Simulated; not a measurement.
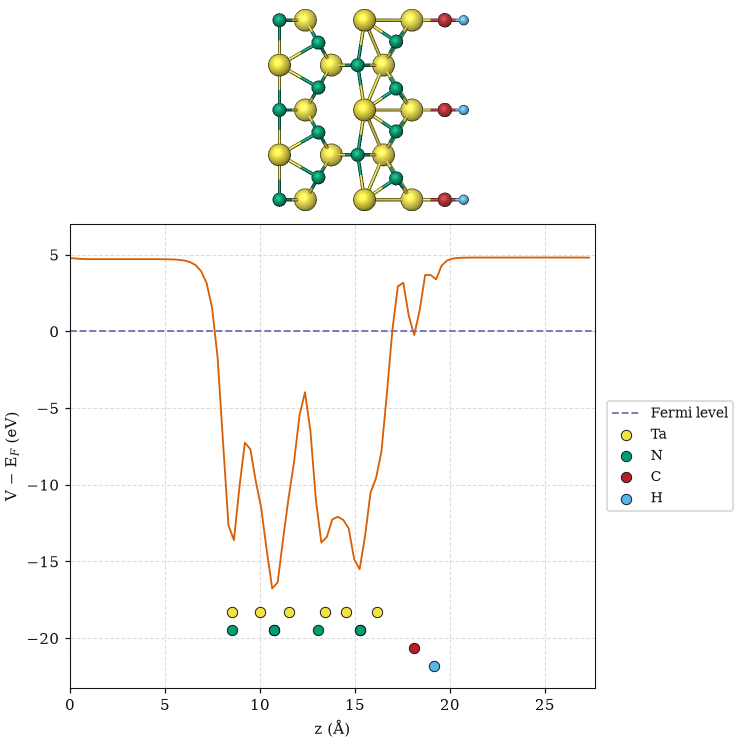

Plane-averaged electrostatic potential energy of an electron across the slab; circles at the bottom mark the heights of the atoms (positions after relaxation). The structure is drawn too.

Input of the run:

```
crystal:
  lattice:
    - [2.9035873909, 0.0, 0.0]
    - [0.0, 5.2050894151, 0.0]
    - [0.0, 0.0, 27.6128994374]
  atoms:
    - { symbol: Ta, position: [0.0, 0.5, 0.307827145] }
    - { symbol: "N", position: [0.0, 0.0, 0.307827145] }
    - { symbol: Ta, position: [0.5, 0.0, 0.3622430129] }
    - { symbol: "N", position: [0.0, 0.25, 0.3894509469] }
    - { symbol: "N", position: [0.0, 0.75, 0.3894509469] }
    - { symbol: Ta, position: [0.5, 0.5, 0.4166588808] }
    - { symbol: Ta, position: [0.0, 0.0, 0.4791584642] }
    - { symbol: "N", position: [0.0, 0.5, 0.4721342057] }
    - { symbol: Ta, position: [0.5, 0.5, 0.5260672603] }
    - { symbol: "N", position: [0.0, 0.747772339, 0.5562714221] }
    - { symbol: "N", position: [0.0, 0.252227661, 0.5562714221] }
    - { symbol: Ta, position: [0.5, 0.0, 0.5752614953] }
    - { symbol: C, position: [0.5, 0.0, 0.6643502926] }
    - { symbol: H, position: [0.5, 0.0, 0.7041867467] }
basis:
  ecutwfc: 420
kpoints:
  mp_grid: { grid: [10, 6, 1] }
hamiltonian:
  xc: pbesol
scf:
  occupations: { method: gaussian, width: 0.1 }
output:
  forces: true
  eigenvalues: true
relax:
  adjacent_minimum: "off"
  f_tol: 0.03
  max_steps: 70
  constraints: [{ sites: [0, 1, 2, 3, 4, 5] }]
efield:
  axis: 3
  dipole_correction: true
  ramp_width: 0.04
```

Launched with:
```bash
dft run input.yaml --threads 2 --pin off --max-ram 5120MiB --backend cpu --events-out ev --progress --plain --runs-dir out
```

What is the work function?

Answer. The work function is 4.82 eV at the right face and 4.71 eV at the left.

How thick are slab and vacuum?

Answer. The outermost atoms are 10.7 Å apart, which leaves 16.9 Å of vacuum in a cell 27.6 Å high.

The electron count is odd and the run has no spin polarisation, so a magnetic state may lie lower. Spin-orbit coupling is left out, which matters for Ta.

The PBEsol relaxation behind this (14 atoms in its input) took 5.1 min (wall time) on 2 threads of Arm Neoverse V2, with a peak memory of 1 GiB. The host was shared, so the time is rough. The program was a development build.
